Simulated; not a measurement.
Ga₃₁SbAs₁₆P₁₆ (charge +1): single-point calculation (part 2 of 3)

The same run, continued: Ga₃₁SbAs₁₆P₁₆ (defect cell, 64 atoms in the cell, total charge +1); DFT PBE, scalar-relativistic, plane waves, PAW, spin-polarised; cutoff 420 eV, 2×1×1 k-mesh, Gaussian smearing of 0.05 eV, collinear spins. The structure derives from a Materials Project entry.

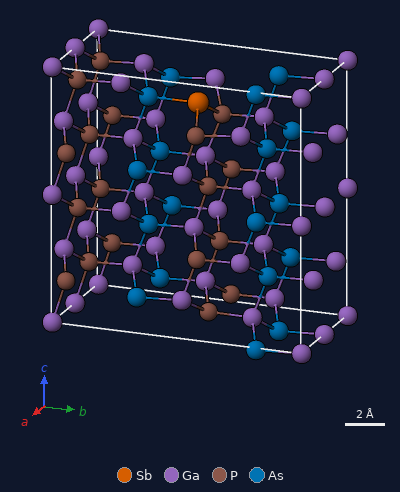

*The input geometry (ball-and-stick view of the cell of the calculation, seen slightly off an axis). An atom can appear more than once, as a periodic image.*

```
WARN: the starting moments were not kept: the SCF closed with an absolute magnetisation of 3.3e-5 μB, where they sum to 1 μB in size (5 sites). That is at most 0.1 of that sum. Measured as dr2_m measures the in/out step, that magnetisation stands 1.9e-11 eV from none, at or under the dr2_threshold of 1.0e-7 eV: it is no larger than a step whose dr2_m would equal this threshold. The system may hold no moment; this SCF shows only that its start led to no more than that. To try another start: raise the starting moments (crystal.atoms[].spin, magnetization.per_species, magnetization.initial_magnetization, or on a non-collinear deck that types none of these the spinor_matrix: blocks that start its atoms; where the total moment is fixed, keep their sum and leave initial_magnetization as it is; typed ones take the place of any that the run laid by itself, positive ones on a crystal's lanthanoids without a Hubbard term where scf.initial_density.shell_occupations: [] is typed) or, if the notice of its spin-set hold's release reads "site moments contracting" or "site moments show no strong build", lengthen the hold (scf.mixing.spin_hold: { on: { confirm: 4 } }). Each may lead to a state that holds a moment. A second SCF, from the converged charge density, with the starting moments and any scf.initial_density.shell_occupations laid on it anew, would have followed, and was not run: the deck does not ask for one (magnetization.retry_lost_moments is false, the default). To let it run, set magnetization.retry_lost_moments: true and run the deck again, where that key's refused combinations let it; where memory then withholds it, that run's warning says so.
SCF converged after 15 iterations
Magnetization: 0.0000 μB (368.5000 up, 368.5000 down)
Absolute magnetization: 0.0000 μB (∫|ρ↑−ρ↓|, with the PAW one-centre terms)
Spin contamination: 0.0000 ħ² per cell (⟨S²⟩ above its minimum at these occupations)
Per-site moments (μB) at R_I (Å): [(1.464705467257021e-6, 1.0628075194961226), (5.093958413022518e-7, 0.9651854884160832), (2.5696360410414004e-7, 0.9764610313221077), (2.1964015588795173e-8, 0.9809140420636447), (2.732231379176494e-7, 0.9749137231587794), (5.502211644905998e-9, 0.982835429956626), (6.461891689288167e-8, 0.9738124723716639), (-6.220852408123149e-9, 0.9833458824714569), (-1.1784608103385013e-8, 0.9837538510790624), (-1.3829890876484904e-9, 0.9843157515396971), (3.192780062238451e-7, 0.974094649033822), (1.3515021396886505e-8, 0.9817680349322485), (3.2760799324725287e-7, 0.9735195322291046), (3.1747889190309832e-9, 0.9822396105390818), (8.322612368362545e-9, 0.9829320185526824), (2.374877106030352e-8, 0.9832611688831128), (9.544574939389982e-8, 0.9687689492525425), (9.74184710042716e-8, 0.9682052774367789), (8.658719903052926e-8, 0.9698819085778431), (2.7252710707139964e-7, 0.9760031898828105), (-1.8094125009007358e-8, 0.9664560410302803), (2.7310248546669926e-7, 0.9758024683687405), (1.1612600419595966e-8, 0.9687294233280688), (-2.5515877310338865e-8, 0.9713811015082515), (1.3027037094842474e-8, 0.9687608695104513), (-1.324458553364007e-8, 0.971028584927365), (2.492151333178566e-8, 0.9683335862367067), (-1.1397330847539935e-8, 0.9703238934278641), (-2.713287473447556e-9, 0.9684472782426881), (-1.0440541181358893e-8, 0.9706714506276098), (3.139987912872223e-7, 0.9766837224127739), (-2.765292445622777e-8, 0.9727513939463932), (1.223612166859815e-8, 0.9687689492525425), (4.947803426009014e-8, 0.9682052774367789), (7.95985984028381e-8, 0.9698819085778431), (-2.379809777071698e-6, 0.9651854884160832), (3.2531684947530324e-8, 0.9664560410302803), (-2.341268529839673e-6, 0.9672840449483293), (1.5553729699348946e-8, 0.9687294233280688), (9.933366548582134e-8, 0.9713811015082515), (4.160651492407017e-8, 0.9687608695104513), (-8.837950701826258e-9, 0.971028584927365), (4.9412591580738354e-8, 0.9683335862367067), (8.02692134204362e-8, 0.9703238934278641), (1.152329459851085e-8, 0.9684472782426881), (9.046774861202021e-8, 0.9706714506276098), (-2.8001223251653032e-6, 0.9766837224127739), (2.298762444154369e-8, 0.9714131558384054), (-7.613536677000128e-9, 0.9972878958270528), (-8.26885853071216e-9, 0.997031359616485), (-1.7008341743090906e-8, 0.9993258811710528), (-6.40152761016978e-7, 1.0068050765362748), (-6.593805535023388e-8, 0.9961729933008716), (-3.9132017724260655e-8, 0.9973743971245547), (-9.663395290073607e-10, 0.9982359340875202), (-1.0570710611130805e-8, 0.9992590948098766), (-1.122208870409612e-8, 0.9975873645189314), (-1.5607913234840085e-8, 0.9982384020976359), (-1.4931721470552744e-9, 0.9964036527001443), (-8.465346326770227e-10, 0.9974533751093178), (-1.630585680840836e-8, 0.9952190009458505), (-5.5410969215617655e-9, 0.9978136065905961), (-1.8733317750771112e-8, 0.9945648189962131), (-2.708649987513781e-8, 0.9943015695266152)]
Free energy (F): -213575.751324 eV
Harris-Foulkes:  -213575.751324 eV  (|F-HF|=2.33e-10)
Internal energy: -213575.751324 eV  (E = F + TS)
E sigma→0 (E₀):  -213575.751324 eV
Fermi energy:    8.354082 eV
--- Per-component energies (eV) ---
  E_band       = -6034.701386
  E_kinetic    = 6576.276329
  E_local      = -101513.753613  (includes V_loc(G=0)·N_el)
  E_nonlocal   = 3348.670046
  E_hartree    = 49677.797422
  E_xc         = -4527.513142
  E_vxc        = -4130.377738  (∫ρ·V_xc dr)
  E_paw        = -104715.132044  (= ΣΔE_a)
  E_vpaw       = -9671.110092  (= ΣTr[D̂ρ^β])
  E_aug_tail   = -0.003532  (compensation charges beyond the density's cutoff)
  E_ewald      = -62422.092791
  E_smearing   = -0.000000  (= −TS)
  E_closure    = -0.000000  (closes the sum)
  E_deformation_potential = 13.901650  (in the stress; not in F)
  Σ components = -213575.751324   (vs F -213575.751324, Δ=0.00e0)
--- Forces (eV/Å), atoms counted from 1 ---
  atom   1  Sb    -0.07414507    -0.05738424     0.30585462
  atom   2  Ga     0.03184521    -0.00599642     0.03416782
  atom   3  Ga     0.01776813     0.02982962     0.05738910
  atom   4  Ga    -0.00669940    -0.00553074     0.06901893
  atom   5  Ga    -0.01640614     0.00085572     0.08893410
  atom   6  Ga     0.01045330     0.00725171     0.02159587
  atom   7  Ga    -0.01441240     0.00238414     0.06062262
  atom   8  Ga     0.01793127     0.02344150     0.02653129
  atom   9  Ga     0.02128895     0.03881617     0.04747880
  atom  10  Ga    -0.01112145     0.02221931     0.03680195
  atom  11  Ga     0.00990313    -0.00925437     0.04757009
  atom  12  Ga    -0.01460467    -0.00040278     0.04664823
  atom  13  Ga    -0.01605255    -0.02955919     0.06767735
  atom  14  Ga     0.01907457     0.01202086     0.02922021
  atom  15  Ga     0.01517414    -0.00895967     0.03099904
  atom  16  Ga    -0.01414523    -0.04742473     0.02900887
  atom  17  Ga    -0.01105650    -0.02442694    -0.07783514
  atom  18  Ga     0.03527778    -0.03465501    -0.05525289
  atom  19  Ga    -0.00640884     0.03573479    -0.05359582
  atom  20  Ga     0.04567878     0.01273175    -0.08628285
  atom  21  Ga     0.02713535     0.02991430    -0.05894650
  atom  22  Ga    -0.01446181    -0.00862478    -0.06713299
  atom  23  Ga     0.01739003     0.03089790    -0.03734337
  atom  24  Ga    -0.00814550     0.00980743    -0.02916508
  atom  25  Ga     0.00056403     0.00967443    -0.02396398
  atom  26  Ga     0.02109691     0.01928367    -0.05296684
  atom  27  Ga    -0.00955049    -0.01279368    -0.01886355
  atom  28  Ga     0.01666324     0.02223327    -0.04282559
  atom  29  Ga     0.02381398     0.00377270    -0.05144278
  atom  30  Ga     0.00538754     0.00603146    -0.02750109
  atom  31  Ga    -0.00139978    -0.02071592    -0.05364155
  atom  32  Ga     0.01584081    -0.00365958    -0.05847747
  atom  33  P      0.02216571     0.02075648     0.01429773
  atom  34  P     -0.04877350    -0.02051392    -0.00200850
  atom  35  P     -0.03618638    -0.03275196     0.01189498
  atom  36  P     -0.03082556    -0.00532586    -0.01352176
  atom  37  P      0.00720212    -0.01301326     0.01413233
  atom  38  P      0.03882660    -0.00844784     0.02307413
  atom  39  P     -0.00374517    -0.00968036     0.00640911
  atom  40  P     -0.03851090    -0.00623567    -0.01133082
  atom  41  P     -0.01433188    -0.01195579     0.00693035
  atom  42  P      0.01595115    -0.00654074    -0.01718552
  atom  43  P     -0.01044965     0.00495783     0.00311587
  atom  44  P     -0.00023910     0.00156908    -0.00336554
  atom  45  P      0.00387984     0.01679181     0.00745573
  atom  46  P     -0.01306589    -0.02467451    -0.00794266
  atom  47  P     -0.01436549    -0.01993983    -0.01495411
  atom  48  P      0.01005841     0.03630131    -0.00174779
  atom  49  As     0.00567870     0.02196543    -0.01014073
  atom  50  As     0.00082284     0.00070958    -0.00333356
  atom  51  As    -0.00352546     0.01396557     0.00402826
  atom  52  As     0.00645922     0.04053030    -0.10673828
  atom  53  As     0.00432047    -0.00580797     0.00104818
  atom  54  As    -0.00399060     0.01067516    -0.04482338
  atom  55  As     0.00006858    -0.01433147    -0.00154173
  atom  56  As     0.00280427    -0.01391415    -0.02193128
  atom  57  As    -0.00479026    -0.01349754    -0.00782577
  atom  58  As    -0.00594922    -0.01219829    -0.00385827
  atom  59  As    -0.00531052    -0.00326196    -0.00118702
  atom  60  As    -0.00301936     0.00042016     0.00438506
  atom  61  As    -0.00664122     0.00753623     0.00622806
  atom  62  As    -0.00733643    -0.00608910    -0.00644021
  atom  63  As     0.00532617    -0.00116747    -0.02202880
  atom  64  As    -0.00618437     0.00565834    -0.00537740
  max |Σ_I F_I| component: 2.27e-6 eV/Å
--- Band table (eV) ---
  k-point 0 ↑: bands = ["-27.6067", "-27.5789", "-27.5758", "-27.5004", "-27.4996", "-27.2374", "-27.2268", "-27.2256", "-27.2095", "-27.2084", ... 233 levels left out ..., "-4.2115", "-4.0852", "-3.6862", "-3.6569", "-3.5066", "-3.4243", "-3.2717", "-3.0910", "-2.9969", "-2.9789", "-2.9378", "-2.9101", "-2.8731", "-2.8650", "-2.8469", "-2.8210", "-2.7439", "-2.5828", "-2.5208", "-2.4863", "-2.4428", "-2.4165", "-2.3291", "-2.3163", "-2.2624", "-2.2428", "-2.1116", "-2.0800", "-2.0735",
      "-0.7369", "0.9346", "1.0200", "1.0793", "1.1545", "1.1711", "1.1928", "1.2390", "1.2494", "1.2896", "1.3030", "1.3383", "1.3605", "1.3815", "1.3921", "1.4016", "1.4083", "1.4507", "1.6657", "1.7629", "1.7803", "2.1280", "2.1656", "2.5774", "2.6216", "3.2029", "3.2659", "3.5602", "3.6647", "3.8269", "3.8738", "3.9158", "3.9805", "4.0765", "4.1414", "4.2968", "4.3324", "4.3604", "4.4225", "4.4472",
      "4.5024", "4.5432", "4.5704", "4.6277", "4.6548", "4.6983", "4.7141", "4.7478", "4.7827", "4.8582", "4.8840", "4.9706", "5.0021", "5.0748", "5.1447", "5.2171", "5.2300", "5.4178", "5.4366", "5.4696", "5.4964", "5.5641", "5.5927", "5.6147", "5.6564", "5.6953", "5.7410", "5.7599", "5.7858", "5.8151", "5.8160", "5.8201", "5.9832", "6.3019", "6.3234", "6.3593", "6.3802", "6.3962", "6.4200", "6.4459",
      "6.4827", "6.6140", "6.6645", "6.7202", "6.7349", "6.8922", "6.9089", "6.9552", "6.9706", "6.9772", "6.9792", "7.4002", "7.4282", "7.6783", "7.7219", "7.8346", "7.8638", "8.8443", "8.8696", "9.0902", "9.1551", "9.2550", "9.3180", "9.4495", "9.5398", "9.5509", "9.6186", "9.6447", "9.7415", "9.7630", "9.7918", "9.8591", "9.9376", "10.0588", "10.0789", "10.1120", "10.1639", "10.1744", "10.2203", "10.2268",
      "10.3320", "10.3636", "10.4543", "10.4705", "10.5186", "10.5451", "10.5777", "10.6588", "10.6657", "10.7887", "10.8411", "11.0755", "11.1268", "11.1472", "11.2381", "11.3675", "11.6723", "11.7289", "11.7914", "11.8595", "11.8721", "11.9692", "12.0561", "12.1179", "12.1434", "12.1780", "12.2386", "12.2619", "12.3128", "12.3632", "12.3781", "12.4283", "12.4564", "12.4625", "12.4988", "12.5179", "12.5603", "12.6260", "12.6298", "12.6522",
      "12.6643", "12.6888", "12.7103", "12.7187", "12.8426", "12.8917", "12.9025", "12.9039", "12.9613", "13.0133", "13.0578"]
```

Cost: the run behind this (64 atoms in its input) took 2.8 min of wall time on 8 threads of Arm Neoverse V2, with a peak memory of 9 GiB. Command: `dft run input.yaml --threads 8 --pin off --max-ram 16384MiB --backend cpu --events-out ev --progress --plain --runs-dir out`. The host was shared with other jobs. The program was a development build.
